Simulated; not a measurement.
**ZrPbO3: geometry relaxation**

System: ZrPbO3 (5 atoms in the cell).
Method: DFT PBE, scalar-relativistic, plane waves, PAW, no spin polarisation.

The structure derives from a Materials Project entry. It belongs to a series of runs on one base structure; here: relaxed again at 7 GPa on a finer mesh.

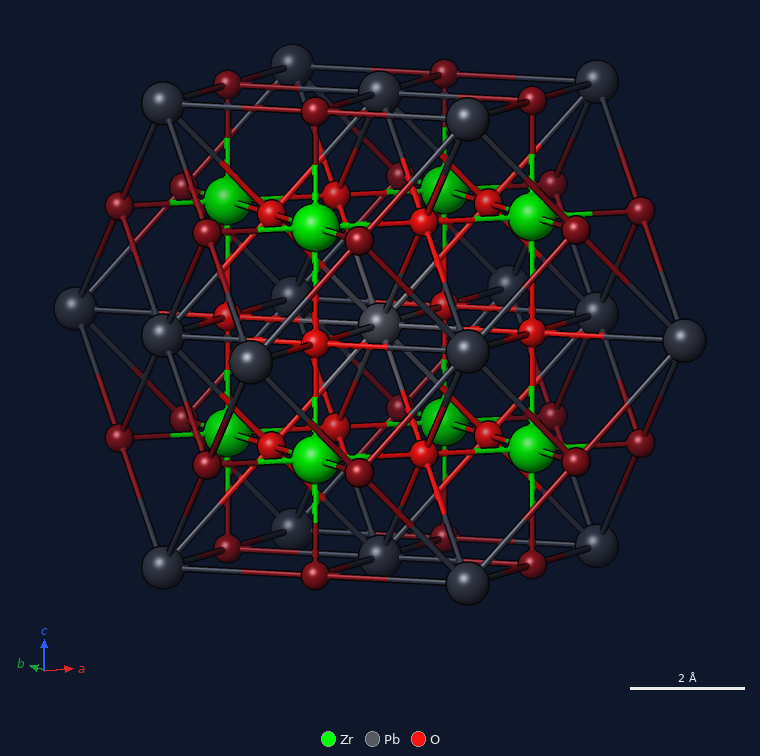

**Figure 1.** The input geometry (ball-and-stick view of the cell of the calculation, seen slightly off an axis; neighbours outside the cell are drawn fainter).

Key numbers:

| quantity | value |
| --- | --- |
| outcome | converged |
| space group (tolerance 0.01 Å) | Pm-3m (221) |
| electrons treated | 44 |
| free energy | −17797.1961 eV |
| Fermi energy | 9.890 eV |
| gap on the k-point mesh | 2.46 eV |
| pressure | 6.99 GPa |
| final volume | 70.42 Å³ |
| largest force (length of the vector) at the end | under 0.001 eV/Å |
| final cell | a = 4.129 Å, b = 4.129 Å, c = 4.129 Å, α = 90.00°, β = 90.00°, γ = 90.00° |
| hardware | 1 thread of AMD EPYC (Zen 5), 64 GiB of memory available, shared host |
| wall time | 3.3 s |
| peak memory | 0.44 GiB |

Remarks:

Spin–orbit coupling is left out, which matters for Pb. The cell was relaxed to the target pressure of the input; what is minimised is then the enthalpy E + pV.

Input file:
```yaml
crystal:
  lattice:
    - [4.1294875612, 0.0, 0.0]
    - [0.0, 4.1294875612, 0.0]
    - [0.0, 0.0, 4.1294875612]
  atoms:
    - { symbol: Zr, position: [0.0, 0.0, 0.0] }
    - { symbol: Pb, position: [0.5, 0.5, 0.5] }
    - { symbol: O, position: [0.5, 0.0, 0.0] }
    - { symbol: O, position: [0.0, 0.0, 0.5] }
    - { symbol: O, position: [0.0, 0.5, 0.0] }
basis:
  ecutwfc: 420
kpoints:
  mp_grid: { grid: [8, 8, 8] }
hamiltonian:
  xc: pbe
scf:
  occupations: { method: fixed }
output:
  forces: true
  stress: true
  eigenvalues: true
  write_density: true
  write_potential: true
  elf: true
  volumetric_format: npy
relax:
  adjacent_minimum: "off"
  f_tol: 0.001
  max_steps: 60
  cell: { stress_tol: 0.02, p_target: 7.0 }
```

Launch command:
```bash
dft run input.yaml --threads 1 --pin off --max-ram 3072MiB --backend cpu --events-out ev --progress --plain --runs-dir out
```

Log:
```
Engine: dft, x86_64-unknown-linux-gnu
Pseudopotentials: kind: paw
Pseudopotential: Zr, paw, valence charge 12, recommended cutoff 420 eV (normal), Zr.paw
Pseudopotential: Pb, paw, valence charge 14, recommended cutoff 420 eV (normal), Pb.paw
Pseudopotential: O, paw, valence charge 6, recommended cutoff 420 eV (normal), O.paw
Functional definition: PBE
  parameter kappa = 0.804
  parameter beta = 0.06672455060314922
  exchange = pbe_x(kappa = kappa, mu = beta*pi^2/3)
  correlation = pbe_c(beta = beta)
Crystal: 5 atoms, lattice volume = 70.419 Å³
Basis set: ecut = 420 eV, 1357 PW (Γ), exchange–correlation on 60×60×60 points (8 copies of the dense FFT grid, shifted against one another)
Bands: 27, of which v1, the nominal top of the filled ones, is band 22 counted from 1 (21 counted from 0)
Symmetry: 48 space group operations
Space group: Pm-3m (ITA 221), of the structure as read, at distance tolerance 4.1e-5 Å
k-points: 35 of 512
Non-local potential: Zr, projectors of the file, l = 0: 3, l = 1: 2, l = 2: 2, l = 3: 2
Non-local potential: Pb, projectors of the file, l = 0: 2, l = 1: 2, l = 2: 2, l = 3: 2
Non-local potential: O, projectors of the file, l = 0: 2, l = 1: 2, l = 2: 1
PAW form: soft (Blöchl's): semilocal exchange-correlation on the pseudo side does not see the compensation charge
PAW one-centre angular grid: Zr, 590 points (default); XC on 64 Gauss nodes
PAW one-centre angular grid: Pb, 590 points (default); XC on 64 Gauss nodes
PAW one-centre angular grid: O, 110 points (default); XC on 64 Gauss nodes
Initial density: superposition of atomic densities (neutral atoms: chi_scale 0, normalization atom), corrected by the library's trained network
Initial wavefunctions: pseudopotential atomic-orbital guess
Functional: x = pbe(κ = 0.804, μ = 0.2195149727645171), c = pbe(β = 0.06672455060314922)
SCF iter   1: F=—  HF=-17797.196777 eV  |F-HF|=—  |Δ(HF+E_count)|=         —  Δρ=1.58e-3  dr2=2.67e-3  ethr=1.77e-3  ⟨swp⟩=4.9  Hψ=3780  notcnv=0  defer=89
preconditioner: auto → Resta (q_TF=auto, 2.523 Å⁻¹)  ε∞=4.3  [insulator: Δε(μ)=2.460 eV  Ē_g=15.830 eV  n_scr=18 (ndim 8)  ℏωp=28.7 eV  f_vac=0.000  ε∞_Penn≈4.3]
SCF iter   2: F=—  HF=-17797.196347 eV  |F-HF|=—  |Δ(HF+E_count)|=   4.30e-4  Δρ=8.40e-4  dr2=6.46e-4  ethr=6.06e-6  ⟨swp⟩=2.2  Hψ=2066  notcnv=0  defer=98
SCF iter   3: F=—  HF=-17797.196263 eV  |F-HF|=—  |Δ(HF+E_count)|=   8.34e-5  Δρ=3.85e-4  dr2=1.70e-4  ethr=1.47e-6  ⟨swp⟩=2.1  Hψ=1242  notcnv=0  defer=99
SCF iter   4: F=—  HF=-17797.196237 eV  |F-HF|=—  |Δ(HF+E_count)|=   2.60e-5  Δρ=7.83e-5  dr2=4.01e-6  ethr=3.86e-7  ⟨swp⟩=2.2  Hψ=1546  notcnv=0  defer=87
SCF iter   5: F=—  HF=-17797.196114 eV  |F-HF|=—  |Δ(HF+E_count)|=   1.23e-4  Δρ=2.48e-5  dr2=2.71e-7  ethr=9.11e-9  ⟨swp⟩=2.0  Hψ=1638  notcnv=0  defer=41
SCF iter   6: F=-17797.196114 eV  HF=-17797.196114 eV  |F-HF|=9.54e-9  |Δ(HF+E_count)|=   1.98e-7  Δρ=3.73e-6  dr2=8.01e-9  ethr=2.27e-10  ⟨swp⟩=13.8  Hψ=7133  notcnv=0
SCF 1 converged in 6 iterations: F = -17797.196114 eV  dr2 = 8.01e-9
  greatest PAW one-centre occupation: 0.995 electrons in one spin orbital (limit 2), on the Zr atom at site 0 (counted from 0), in its partial waves of l = 0
relax step   1: F+E_penalty+E_count = -17797.19611450 eV  Δ(F+E_penalty+E_count) = +0.000e0 eV  max|allowed force component| = 1.688e-29 eV/Å  Δτ_max = 0.0000 Å  P = +6.994 GPa  Ω = 70.419 Å³  (6 SCF iters, dr2 threshold 1.00e-7 eV, accepted)
Initial density: handed on by an earlier stage of this run
Initial wavefunctions: pseudopotential atomic-orbital guess (no wavefunctions were taken with the density)
iter 1 solved again at ethr=1.10e-8 eV; its pass at ethr=3.10e-3 eV (dr2=4.86e-6 eV) is discarded
SCF iter   1: F=—  HF=-17797.196237 eV  |F-HF|=—  |Δ(HF+E_count)|=         —  Δρ=1.65e-5  dr2=4.17e-8  ethr=1.10e-8  ⟨swp⟩=3.2  Hψ=6622  notcnv=0  defer=98
preconditioner: auto → Resta (q_TF=auto, 2.523 Å⁻¹)  ε∞=4.3  [insulator: Δε(μ)=2.459 eV  Ē_g=15.833 eV  n_scr=18 (ndim 8)  ℏωp=28.7 eV  f_vac=0.000  ε∞_Penn≈4.3]
SCF iter   2: F=—  HF=-17797.196114 eV  |F-HF|=—  |Δ(HF+E_count)|=   1.22e-4  Δρ=7.21e-6  dr2=1.07e-8  ethr=9.47e-11  ⟨swp⟩=3.0  Hψ=2382  notcnv=0  defer=85
SCF iter   3: F=—  HF=-17797.196114 eV  |F-HF|=—  |Δ(HF+E_count)|=   5.68e-9  Δρ=5.01e-6  dr2=5.26e-9  ethr=2.43e-11  ⟨swp⟩=1.0  Hψ=910  notcnv=0  defer=85
SCF iter   4: F=—  HF=-17797.196114 eV  |F-HF|=—  |Δ(HF+E_count)|=   7.02e-9  Δρ=1.56e-6  dr2=1.22e-9  ethr=1.19e-11  ⟨swp⟩=2.0  Hψ=1610  notcnv=0  defer=85
SCF iter   5: F=—  HF=-17797.196114 eV  |F-HF|=—  |Δ(HF+E_count)|=  2.55e-10  Δρ=1.17e-6  dr2=2.12e-10  ethr=2.78e-12  ⟨swp⟩=2.0  Hψ=1414  notcnv=0  defer=85
SCF iter   6: F=—  HF=-17797.196114 eV  |F-HF|=—  |Δ(HF+E_count)|=  1.89e-10  Δρ=5.73e-7  dr2=5.03e-11  ethr=1.00e-12  ⟨swp⟩=1.0  Hψ=910  notcnv=0  defer=85
SCF iter   7: F=-17797.196114 eV  HF=-17797.196114 eV  |F-HF|=0.00e0  |Δ(HF+E_count)|=  4.37e-11  Δρ=1.83e-7  dr2=4.80e-12  ethr=1.00e-12  ⟨swp⟩=10.1  Hψ=5572  notcnv=0
SCF 2 converged in 7 iterations: F = -17797.196114 eV  dr2 = 4.80e-12
relax step   2: F+E_penalty+E_count = -17797.19611450 eV  Δ(F+E_penalty+E_count) = -2.619e-9 eV  max|allowed force component| = 5.326e-29 eV/Å  Δτ_max = 0.0000 Å  P = +6.994 GPa  Ω = 70.419 Å³  stress off target by 5.75e-3 GPa  SCF on the basis re-selected at this cell (its energy is not comparable with the rows above)  (7 SCF iters)
```

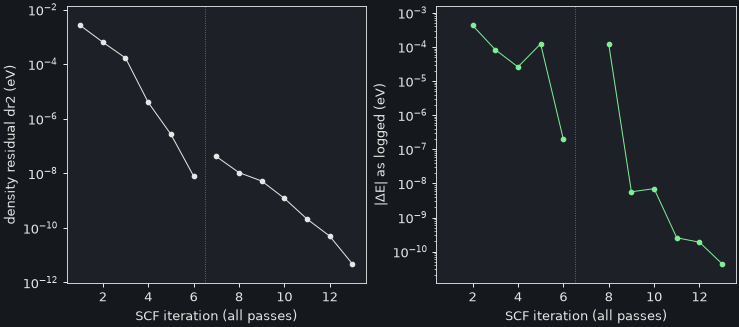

**Figure 2.** Convergence of the self-consistent field: density residual dr2 and size of the energy change against the SCF iteration. The dotted lines part the SCF passes of the relaxation: geometry steps, rejected trials and re-solves on a re-selected basis. The passes take 6 and 7 iterations.

```
basis re-selected at this cell: Δ(F+E_penalty+E_count) = -2.619e-9 eV, ΔP = -0.000 GPa vs the last step (what re-selecting the basis moved, of the pressure what is left beyond the Pulay correction that the steps carried, after the strain that the cell walked since its last selection, with what the two solves' SCF thresholds leave and, on support functions, any second-order correction that the steps lacked; it is no measure of the basis error at this ecutwfc). This SCF's stress stands 5.75e-3 GPa from its target on what of the cell is left free (relax.cell.stress_tol is 2.00e-2 GPa) and its largest allowed force component is 5.33e-29 eV/Å (relax.f_tol is 1.00e-3 eV/Å): within both
SCF converged after 7 iterations
Free energy (F): -17797.196114 eV
Harris-Foulkes:  -17797.196114 eV  (|F-HF|=0.00e0)
Internal energy: -17797.196114 eV  (E = F + TS)
E sigma→0 (E₀):  -17797.196114 eV
Fermi energy:    9.889793 eV
--- Per-component energies (eV) ---
  E_band       = -109.934770
  E_kinetic    = 1150.207400
  E_local      = -2476.594782  (includes V_loc(G=0)·N_el)
  E_nonlocal   = 569.305617
  E_hartree    = 885.654573
  E_xc         = -607.862518
  E_vxc        = -610.751648  (∫ρ·V_xc dr)
  E_paw        = -13828.411967  (= ΣΔE_a)
  E_vpaw       = -513.418027  (= ΣTr[D̂ρ^β])
  E_aug_tail   = 0.007523  (compensation charges beyond the density's cutoff)
  E_ewald      = -3489.501959
  E_smearing   = -0.000000  (= −TS)
  E_closure    = 0.000000  (closes the sum)
  Σ components = -17797.196114   (vs F -17797.196114, Δ=0.00e0)
--- Forces (eV/Å), atoms counted from 1 ---
  atom   1  Zr    -0.00000000    -0.00000000     0.00000000
  atom   2  Pb     0.00000000     0.00000000    -0.00000000
  atom   3  O     -0.00000000    -0.00000000    -0.00000000
  atom   4  O      0.00000000    -0.00000000     0.00000000
  atom   5  O      0.00000000     0.00000000    -0.00000000
  max |Σ_I F_I| component: 9.13e-29 eV/Å
--- Stress (GPa, compression-positive) ---
        6.994253      -0.000000       0.000000
       -0.000000       6.994253       0.000000
        0.000000       0.000000       6.994253
  P = ⅓ Tr σ = 6.9943 GPa (69.943 kbar)
--- Band table (eV; the first three rows and the last of 35) ---
  k-point 0: bands = ["-36.9235", "-15.1364", "-15.1364", "-15.1364", "-6.9434", "-6.5401", "-6.5401", "-5.8272", "-5.8272", "-5.8272", "-5.6700", "-5.6700", "3.7355", "7.3621", "7.3621", "7.3621", "8.8553", "8.8553", "8.8553", "9.5129", "9.5129", "9.5129", "13.6880", "13.6880", "13.6880", "16.4814", "16.4814"]
  k-point 1: bands = ["-36.9230", "-15.1842", "-15.1353", "-15.1353", "-6.8729", "-6.5172", "-6.4465", "-5.8302", "-5.8302", "-5.8269", "-5.6943", "-5.6484", "3.5845", "7.3755", "7.3755", "7.4980", "8.7506", "8.7506", "8.8183", "9.0973", "9.4843", "9.4843", "13.6943", "13.9972", "13.9972", "15.6388", "16.3967"]
  k-point 2: bands = ["-36.9215", "-15.2953", "-15.1327", "-15.1327", "-6.7610", "-6.4555", "-6.1912", "-5.8373", "-5.8373", "-5.8262", "-5.7598", "-5.5527", "3.2690", "7.2272", "7.3878", "7.3878", "8.5345", "8.5345", "8.7319", "8.8714", "9.4599", "9.4599", "13.7098", "14.2251", "14.6511", "14.6511", "16.2733"]
  k-point 34: bands = ["-36.9117", "-15.4231", "-15.4231", "-15.4231", "-6.0751", "-6.0751", "-6.0751", "-5.7968", "-5.7968", "-4.9729", "-4.9729", "-4.9729", "4.0010", "5.2882", "5.2882", "5.2882", "5.9632", "5.9632", "6.3942", "9.8636", "9.8636", "9.8636", "15.6845", "15.6845", "15.6845", "17.2606", "17.2606"]
--- Relaxed structure (1 steps of the walk, 1 accepted, 1 SCFs on fresh bases) ---
  F+E_penalty+E_count = -17797.19611450 eV   max|allowed force component| = 5.326e-29 eV/Å   (the final SCF, on the basis selected at the relaxed cell)
  cell:  # Å, volume = 70.4188 Å³
    - [4.1294875612, 0.0, 0.0]
    - [0.0, 4.1294875612, 0.0]
    - [0.0, 0.0, 4.1294875612]
  atoms:
    - { symbol: Zr, position: [0.0, 0.0, 0.0] }
    - { symbol: Pb, position: [0.5, 0.5, 0.5] }
    - { symbol: O, position: [0.5, 0.0, 0.0] }
    - { symbol: O, position: [0.0, 0.0, 0.5] }
    - { symbol: O, position: [0.0, 0.5, 0.0] }
```

Trajectory as extended XYZ (Å, eV, eV/Å), 2 frames, from step=1 to step=2:
```
5
Lattice="4.1295 0.0000 0.0000 0.0000 4.1295 0.0000 0.0000 0.0000 4.1295" Properties=species:S:1:pos:R:3:forces:R:3 step=1 energy=-17797.19611 pressure_GPa=6.99
Zr    0.0000    0.0000    0.0000    0.0000   0.0000   0.0000
Pb    2.0647    2.0647    2.0647    0.0000   0.0000   0.0000
O     2.0647    0.0000    0.0000    0.0000   0.0000   0.0000
O     0.0000    0.0000    2.0647    0.0000   0.0000   0.0000
O     0.0000    2.0647    0.0000    0.0000   0.0000   0.0000
5
Lattice="4.1295 0.0000 0.0000 0.0000 4.1295 0.0000 0.0000 0.0000 4.1295" Properties=species:S:1:pos:R:3:forces:R:3 step=2 energy=-17797.19611 pressure_GPa=6.99
Zr    0.0000    0.0000    0.0000    0.0000   0.0000   0.0000
Pb    2.0647    2.0647    2.0647    0.0000   0.0000   0.0000
O     2.0647    0.0000    0.0000    0.0000   0.0000   0.0000
O     0.0000    0.0000    2.0647    0.0000   0.0000   0.0000
O     0.0000    2.0647    0.0000    0.0000   0.0000   0.0000
```

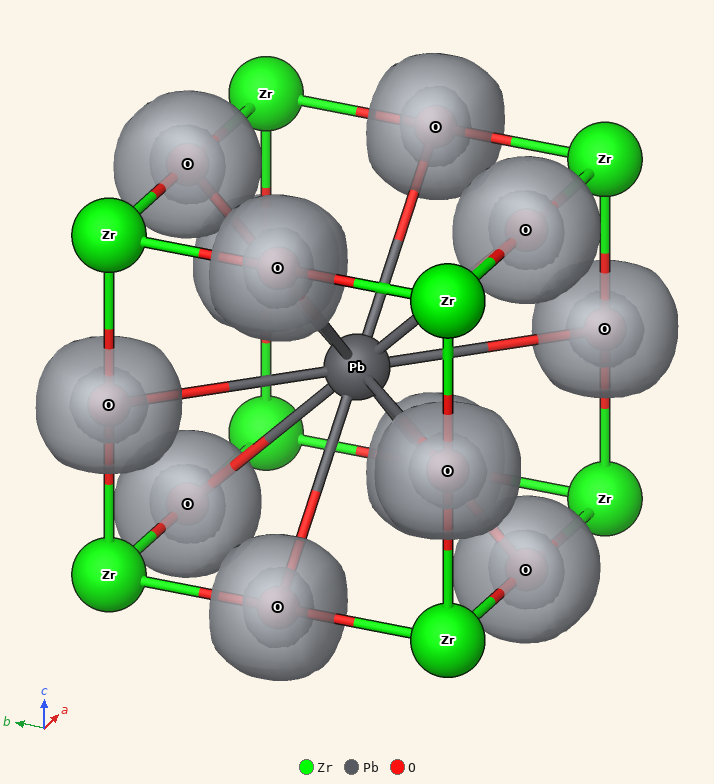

**Figure 3.** Isosurface of the ELF at 0.75 (grey), seen at an oblique angle. Only the valence region is drawn (cores and ρ < 0.01 e/Å³ removed). Sticks mark near contacts. The outline is the cell set on symmetry axes. Profiles from the grid: Zr–O (2.06 Å): the ELF peaks at about 0.85 in the valence shell of O, 0.6 Å from its nucleus, and drops to about 0.20 between the two atoms. The plotted fields are those of the smooth pseudo-waves, so they aren't physical inside the PAW spheres.

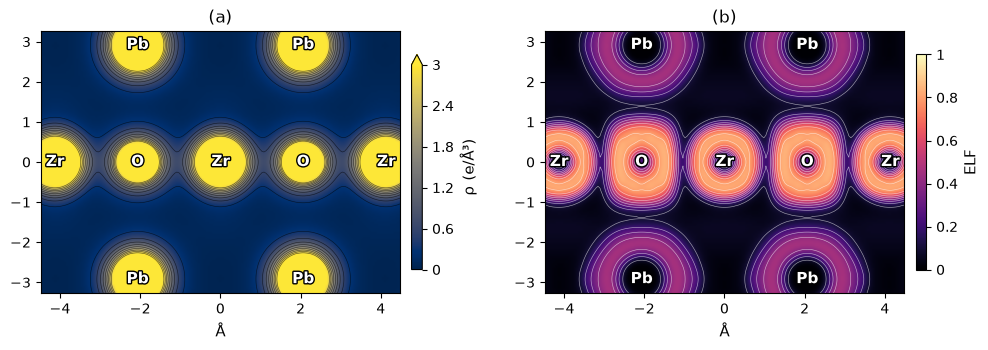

**Figure 4.** (a) valence charge density (pseudo); (b) ELF on the (101̄) plane of the conventional cell. The section cuts through Zr, Pb and O sites. Zr–O (2.06 Å): ρ is about 0.73 e/Å³ halfway; the ELF peaks at about 0.85 in the valence shell of O, 0.6 Å from its nucleus, and drops to about 0.20 between the two atoms. Away from the nuclei the density in this plane falls to 0.03 e/Å³ at its lowest. The strong features right at Zr lie inside the PAW spheres (semicore, d or f shells) and say nothing about bonding.
